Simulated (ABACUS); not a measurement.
**Electronic-structure run of NiO (part 2 of 2)**

Continued. System: NiO (2 atoms in the cell). Method: Kohn-Sham DFT of a periodic cell, SOGGA, PseudoDojo NC SR 0.5 PBE standard, spin-polarised (ABACUS 3.10.1); cutoff 1333.36 eV, 9×9×9 k-mesh, fermi-dirac of 0.05 eV, collinear spins. The structure derives from an entry of the Crystallography Open Database.

Geometry of the input (Å; fractional positions):
```
0.0000  2.0859  2.0859
2.0859  0.0000  2.0859
2.0859  2.0859  0.0000
Ni 0.0000  0.0000  0.0000
O  0.5000  0.5000  0.5000
```

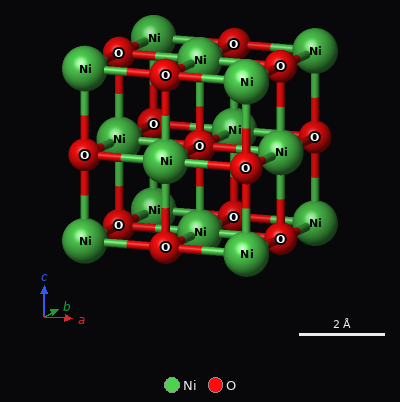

*The structure as given in the input (ball-and-stick view of the cell 4 times as large as that of the calculation, set on its symmetry axes, seen slightly off an axis).*

### Log, continued
```
 PW ALGORITHM --------------- ION=   1  ELEC=   6--------------------------------
          total magnetism (Bohr mag/cell) = 1.40097650035
       absolute magnetism (Bohr mag/cell) = 1.40591865216
                        nelec for spin up = 12.7004882502
                      nelec for spin down = 11.2995117498

 Density error is 0.000331436373712
                          Error Threshold = 2.03232109051e-06
----------------------------------------------------------
     Energy           Rydberg                 eV
----------------------------------------------------------
 E_KohnSham     -367.7661718312      -5003.7154685520
 E_Harris       -367.9080895959      -5005.6463587982
 E_Fermi        1.0762480111         14.6431054123
----------------------------------------------------------

 PW ALGORITHM --------------- ION=   1  ELEC=   7--------------------------------
          total magnetism (Bohr mag/cell) = 1.51669749412
       absolute magnetism (Bohr mag/cell) = 1.52312602863
                        nelec for spin up = 12.7583487471
                      nelec for spin down = 11.2416512529

 Density error is 0.000295331518028
                          Error Threshold = 1.38098489047e-06
----------------------------------------------------------
     Energy           Rydberg                 eV
----------------------------------------------------------
 E_KohnSham     -367.7626160869      -5003.6670901686
 E_Harris       -367.9096098568      -5005.6670430099
 E_Fermi        1.0747424131         14.6226207002
----------------------------------------------------------

 PW ALGORITHM --------------- ION=   1  ELEC=   8--------------------------------
          total magnetism (Bohr mag/cell) = 1.7871126031
       absolute magnetism (Bohr mag/cell) = 1.80201215877
                        nelec for spin up = 12.8935563015
                      nelec for spin down = 11.1064436985

 Density error is 0.000543651105826
                          Error Threshold = 1.23054799179e-06
----------------------------------------------------------
     Energy           Rydberg                 eV
----------------------------------------------------------
 E_KohnSham     -367.7653512118      -5003.7043034514
 E_Harris       -367.7002118084      -5002.8180364006
 E_Fermi        1.0760666724         14.6406381727
----------------------------------------------------------

 PW ALGORITHM --------------- ION=   1  ELEC=   9--------------------------------
          total magnetism (Bohr mag/cell) = 1.61733499268
       absolute magnetism (Bohr mag/cell) = 1.6254754348
                        nelec for spin up = 12.8086674963
                      nelec for spin down = 11.1913325037

 Density error is 4.66318090573e-05
                          Error Threshold = 1.23054799179e-06
----------------------------------------------------------
     Energy           Rydberg                 eV
----------------------------------------------------------
 E_KohnSham     -367.7666144085      -5003.7214901242
 E_Harris       -367.8061749045      -5004.2597382865
 E_Fermi        1.0731883585         14.6014767029
----------------------------------------------------------

 PW ALGORITHM --------------- ION=   1  ELEC=  10--------------------------------
          total magnetism (Bohr mag/cell) = 1.66701527203
       absolute magnetism (Bohr mag/cell) = 1.67642527649
                        nelec for spin up = 12.833507636
                      nelec for spin down = 11.166492364

 Density error is 3.37592533692e-06
                          Error Threshold = 1.94299204406e-07
----------------------------------------------------------
     Energy           Rydberg                 eV
----------------------------------------------------------
 E_KohnSham     -367.7667032320      -5003.7226986309
 E_Harris       -367.7617177441      -5003.6548675881
 E_Fermi        1.0727069714         14.5949270947
----------------------------------------------------------

 PW ALGORITHM --------------- ION=   1  ELEC=  11--------------------------------
          total magnetism (Bohr mag/cell) = 1.67633655572
       absolute magnetism (Bohr mag/cell) = 1.68603422671
                        nelec for spin up = 12.8381682779
                      nelec for spin down = 11.1618317221

 Density error is 1.09298573429e-06
                          Error Threshold = 1.40663555705e-08
----------------------------------------------------------
     Energy           Rydberg                 eV
----------------------------------------------------------
 E_KohnSham     -367.7667052385      -5003.7227259299
 E_Harris       -367.7736697307      -5003.8174827083
 E_Fermi        1.0729835784         14.5986905261
----------------------------------------------------------

 PW ALGORITHM --------------- ION=   1  ELEC=  12--------------------------------
          total magnetism (Bohr mag/cell) = 1.67289132277
       absolute magnetism (Bohr mag/cell) = 1.68239151713
                        nelec for spin up = 12.8364456614
                      nelec for spin down = 11.1635543386

 Density error is 2.15592944689e-06
                          Error Threshold = 4.55410722621e-09
----------------------------------------------------------
     Energy           Rydberg                 eV
----------------------------------------------------------
 E_KohnSham     -367.7667034853      -5003.7227020760
 E_Harris       -367.7742577175      -5003.8254826788
 E_Fermi        1.0729174357         14.5977906084
----------------------------------------------------------

 PW ALGORITHM --------------- ION=   1  ELEC=  13--------------------------------
          total magnetism (Bohr mag/cell) = 1.68316985351
       absolute magnetism (Bohr mag/cell) = 1.69302833257
                        nelec for spin up = 12.8415849268
                      nelec for spin down = 11.1584150732

 Density error is 1.57295252271e-08
                          Error Threshold = 4.55410722621e-09
----------------------------------------------------------
     Energy           Rydberg                 eV
----------------------------------------------------------
 E_KohnSham     -367.7667081233      -5003.7227651802
 E_Harris       -367.7659761753      -5003.7128065168
 E_Fermi        1.0730062162         14.5989985300
----------------------------------------------------------

 PW ALGORITHM --------------- ION=   1  ELEC=  14--------------------------------
          total magnetism (Bohr mag/cell) = 1.6818770832
       absolute magnetism (Bohr mag/cell) = 1.6916758538
                        nelec for spin up = 12.8409385416
                      nelec for spin down = 11.1590614584

 Density error is 2.02797903327e-08
                          Error Threshold = 6.55396884462e-11
----------------------------------------------------------
     Energy           Rydberg                 eV
----------------------------------------------------------
 E_KohnSham     -367.7667081803      -5003.7227659551
 E_Harris       -367.7673937592      -5003.7320937354
 E_Fermi        1.0729940878         14.5988335148
----------------------------------------------------------

 PW ALGORITHM --------------- ION=   1  ELEC=  15--------------------------------
          total magnetism (Bohr mag/cell) = 1.68293146314
       absolute magnetism (Bohr mag/cell) = 1.6927629503
                        nelec for spin up = 12.8414657316
                      nelec for spin down = 11.1585342684

 Density error is 6.11249736222e-10
                          Error Threshold = 6.55396884462e-11
----------------------------------------------------------
     Energy           Rydberg                 eV
----------------------------------------------------------
 E_KohnSham     -367.7667082305      -5003.7227666380
 E_KS(sigma->0) -367.7663041577      -5003.7172689459
 E_Harris       -367.7665888405      -5003.7211422533
 E_band         -23.5517905769       -320.4385499485
 E_one_elec     -186.0522269305      -2531.3704118444
 E_Hartree      107.8627769097       1467.5483680752
 E_xc           -50.3531425547       -685.0896509508
 E_Ewald        -239.2233075094      -3254.8000765339
 E_entropy(-TS) -0.0008081455        -0.0109953841
 E_descf        0.0000000000         0.0000000000
 E_exx          0.0000000000         0.0000000000
 E_Fermi        1.0730055890         14.5989899958
----------------------------------------------------------

 charge density convergence is achieved
 final etot is -5003.7227666 eV
 EFERMI = 14.598989996 eV
The vacuum level is 10.78495795 eV

 STATE ENERGY(eV) AND OCCUPATIONS    NSPIN == 2
SPIN UP :
 1/35 kpoint (Cartesian) = 0.0000 0.0000 0.0000 (495 pws)
       1       -89.4577     0.00137174
       2       -49.9074     0.00137174
       3       -49.9074     0.00137174
       4       -49.9074     0.00137174
       5       -5.79617     0.00137174
       6        11.5520     0.00137174
       7        11.5520     0.00137174
       8        11.5541     0.00137174
       9        11.5541     0.00137174
      10        11.5541     0.00137174
      11        12.0762     0.00137174
      12        12.0762     0.00137174
      13        12.0762     0.00137174
      14        16.0074    8.00911e-16
      15        32.0317        0.00000
      16        33.3033        0.00000
      17        33.3033        0.00000
      18        33.3033        0.00000
      19        36.8784        0.00000
      20        36.8784        0.00000
      21        36.8784        0.00000
      22        40.1774        0.00000
      23        40.1774        0.00000

 2/35 kpoint (Cartesian) = 0.026634 0.026634 0.026634 (505 pws)
       1       -89.4574      0.0109739
       2       -49.9111      0.0109739
       3       -49.9079      0.0109739
       4       -49.9079      0.0109739
       5       -5.65388      0.0109739
       6        10.4519      0.0109739
       7        10.5400      0.0109739
       8        10.5400      0.0109739
       9        12.0844      0.0109739
      10        12.0844      0.0109739
      11        12.3929      0.0109739
      12        12.6918      0.0109739
      13        12.6918      0.0109739
      14        16.8420    3.61252e-22
      15        29.7928        0.00000
      16        32.8411        0.00000
      17        32.8411        0.00000
      18        34.2968        0.00000
      19        36.0377        0.00000
      20        36.0377        0.00000
      21        38.4946        0.00000
      22        42.1130        0.00000
      23        42.1130        0.00000

 3/35 kpoint (Cartesian) = 0.053268 0.053268 0.053268 (506 pws)
       1       -89.4566      0.0109739
       2       -49.9204      0.0109739
       3       -49.9092      0.0109739
       4       -49.9092      0.0109739
       5       -5.27024      0.0109739
       6        8.75912      0.0109739
       7        9.66798      0.0109739
       8        9.66798      0.0109739
       9        12.3207      0.0109739
      10        12.3207      0.0109739
      11        12.6759      0.0109739
      12        13.6791      0.0109739
      13        13.6791      0.0109739
      14        18.3727    1.82894e-35
      15        27.1506        0.00000
      16        31.2315        0.00000
      17        31.2315        0.00000
      18        34.7039        0.00000
      19        36.3420        0.00000
      20        36.3420        0.00000
      21        41.8327        0.00000
      22        44.8713        0.00000
      23        44.8713        0.00000

 4/35 kpoint (Cartesian) = 0.079901 0.079901 0.079901 (507 pws)
       1       -89.4556      0.0109739
       2       -49.9310      0.0109739
       3       -49.9106      0.0109739
       4       -49.9106      0.0109739
       5       -4.78323      0.0109739
       6        7.26428      0.0109739
       7        9.03820      0.0109739
       8        9.03820      0.0109739
       9        12.5907      0.0109739
      10        12.5907      0.0109739
      11        13.0064      0.0109739
      12        14.4651      0.0102683
      13        14.4651      0.0102683
      14        19.5609    8.74130e-46
      15        25.2815        0.00000
      16        29.5761        0.00000
      17        29.5761        0.00000
      18        35.1101        0.00000
      19        37.7897        0.00000
      20        37.7897        0.00000
      21        42.6627        0.00000
      22        45.3452        0.00000
      23        45.3452        0.00000

 5/35 kpoint (Cartesian) = 0.10654 0.10654 0.10654 (507 pws)
       1       -89.4550      0.0109739
       2       -49.9379      0.0109739
       3       -49.9116      0.0109739
       4       -49.9116      0.0109739
       5       -4.42655      0.0109739
       6        6.37622      0.0109739
       7        8.70912      0.0109739
       8        8.70912      0.0109739
       9        12.7735      0.0109739
      10        12.7735      0.0109739
      11        13.2816      0.0109739
      12        14.9086    2.23782e-05
      13        14.9086    2.23782e-05
      14        19.9429    4.20366e-49
      15        24.5593    3.35931e-89
      16        28.6128        0.00000
      17        28.6128        0.00000
      18        35.5864        0.00000
      19        39.6207        0.00000
      20        39.6207        0.00000
      21        41.2691        0.00000
      22        43.6655        0.00000
      23        43.6655        0.00000

 6/35 kpoint (Cartesian) = 0.0000 0.0000 0.053268 (507 pws)
       1       -89.4573     0.00823045
       2       -49.9108     0.00823045
       3       -49.9088     0.00823045
       4       -49.9088     0.00823045
       5       -5.61004     0.00823045
       6        9.69098     0.00823045
       7        11.0276     0.00823045
       8        11.0276     0.00823045
       9        11.5925     0.00823045
      10        11.9639     0.00823045
      11        12.6230     0.00823045
      12        12.6230     0.00823045
      13        12.6795     0.00823045
      14        17.1755    3.43953e-25
      15        29.9562        0.00000
      16        32.1965        0.00000
      17        32.1965        0.00000
      18        33.0579        0.00000
      19        36.3270        0.00000
      20        38.8791        0.00000
      21        38.8791        0.00000
      22        40.4515        0.00000
      23        43.1690        0.00000

[... levels at 64 further k points ...]

------------------------------------------------------------------------------------------
 TOTAL-FORCE (eV/Angstrom)
------------------------------------------------------------------------------------------
                       Ni1         0.0000000000         0.0000000000         0.0000000000
                        O1         0.0000000000         0.0000000000         0.0000000000
------------------------------------------------------------------------------------------

----------------------------------------------------------------
 TOTAL-STRESS (KBAR)
----------------------------------------------------------------
       -82.0779351059        -0.0000000000        -0.0000000000
        -0.0000000000       -82.0779351059         0.0000000000
        -0.0000000000         0.0000000000       -82.0779351059
----------------------------------------------------------------
 TOTAL-PRESSURE: -82.077935 KBAR

 --------------------------------------------
 !FINAL_ETOT_IS -5003.7227666379512812 eV
 --------------------------------------------
```

### Standard output
```
ABACUS v3.10.1

               Atomic-orbital Based Ab-initio Computation at UStc

 dft_functional readin is: GGA_X_SOGGA+GGA_C_PBE
 dft_functional in pseudopot file is: PBE
 Please make sure this is what you need
 dft_functional readin is: GGA_X_SOGGA+GGA_C_PBE
 dft_functional in pseudopot file is: PBE
 Please make sure this is what you need

%%%%%%%%%%%%%%%%%%%%%%%%%%%%%%%%%%%%%%%%%%%%%%%%%%%%%%%%%%%%%%%%%%%%%%%%%%%%%%%%%%%%%%%%%%%%%%%%%%%%%%%%%
 Warning: the number of valence electrons in pseudopotential > 10 for Ni: [Ar] 3d8 4s2
 Pseudopotentials with additional electrons can yield (more) accurate outcomes, but may be less efficient.
 If you're confident that your chosen pseudopotential is appropriate, you can safely ignore this warning.
%%%%%%%%%%%%%%%%%%%%%%%%%%%%%%%%%%%%%%%%%%%%%%%%%%%%%%%%%%%%%%%%%%%%%%%%%%%%%%%%%%%%%%%%%%%%%%%%%%%%%%%%%

 UNIFORM GRID DIM        : 36 * 36 * 36
 UNIFORM GRID DIM(BIG)   : 36 * 36 * 36
func,idGGA_X_SOGGA 150
func,idGGA_C_PBE 130
 ---------------------------------------------------------
 Self-consistent calculations for electrons
 ---------------------------------------------------------
 SPIN    KPOINTS         PROCESSORS  THREADS
 2       70              4           4
 ---------------------------------------------------------
 Use plane wave basis
 ---------------------------------------------------------
 ELEMENT NATOM       XC
 Ni      1
 O       1
 ---------------------------------------------------------
 Initial plane wave basis and FFT box
 ---------------------------------------------------------
 -------------------------------------------
 SELF-CONSISTENT :
 -------------------------------------------
 START CHARGE      : atomic
 ITER      TMAG       AMAG        ETOT/eV          EDIFF/eV         DRHO
 DA1      8.29e-01   8.29e-01  -5.00353254e+03   0.00000000e+00   1.0375e-01
 DA2      9.38e-01   9.39e-01  -5.00367124e+03  -1.38693165e-01   2.2658e-02
 DA3      1.06e+00   1.06e+00  -5.00369285e+03  -2.16162487e-02   1.0069e-02
 DA4      1.18e+00   1.18e+00  -5.00370684e+03  -1.39881387e-02   1.1132e-03
 DA5      1.33e+00   1.33e+00  -5.00371487e+03  -8.02589205e-03   4.8776e-04
 DA6      1.40e+00   1.41e+00  -5.00371547e+03  -6.00822564e-04   3.3144e-04
 DA7      1.52e+00   1.52e+00  -5.00366709e+03   4.83783833e-02   2.9533e-04
 DA8      1.79e+00   1.80e+00  -5.00370430e+03  -3.72132828e-02   5.4365e-04
 DA9      1.62e+00   1.63e+00  -5.00372149e+03  -1.71866728e-02   4.6632e-05
 DA10     1.67e+00   1.68e+00  -5.00372270e+03  -1.20850666e-03   3.3759e-06
 DA11     1.68e+00   1.69e+00  -5.00372273e+03  -2.72990517e-05   1.0930e-06
 DA12     1.67e+00   1.68e+00  -5.00372270e+03   2.38539803e-05   2.1559e-06
 DA13     1.68e+00   1.69e+00  -5.00372277e+03  -6.31042638e-05   1.5730e-08
 DA14     1.68e+00   1.69e+00  -5.00372277e+03  -7.74883948e-07   2.0280e-08
 DA15     1.68e+00   1.69e+00  -5.00372277e+03  -6.82838415e-07   6.1125e-10
----------------------------------------------------------------
 TOTAL-STRESS (KBAR)
----------------------------------------------------------------
       -82.0779351059        -0.0000000000        -0.0000000000
        -0.0000000000       -82.0779351059         0.0000000000
        -0.0000000000         0.0000000000       -82.0779351059
----------------------------------------------------------------
 TOTAL-PRESSURE: -82.077935 KBAR
```

### Results in brief

| quantity | value |
| --- | --- |
| outcome | converged |
| space group (tolerance 0.01 Å) | Fm-3m (225) |
| electrons treated | 24 |
| free energy | −5003.7228 eV |
| Fermi energy of the self-consistent step | 14.599 eV |
| gap on the k-point mesh | none (metallic) |
| net moment of the cell | 1.68 μB |
| integrated absolute moment | 1.69 μB |
| pressure | −8.21 GPa |
| largest force (length of the vector) | under 0.001 eV/Å |

### Remarks

The cell is under a tension of 8.2 GPa at this level, so it is not at its volume of zero pressure.

Hardware used: 4 MPI ranks of Intel Xeon Platinum 8488C (Sapphire Rapids). The host was shared with other jobs.
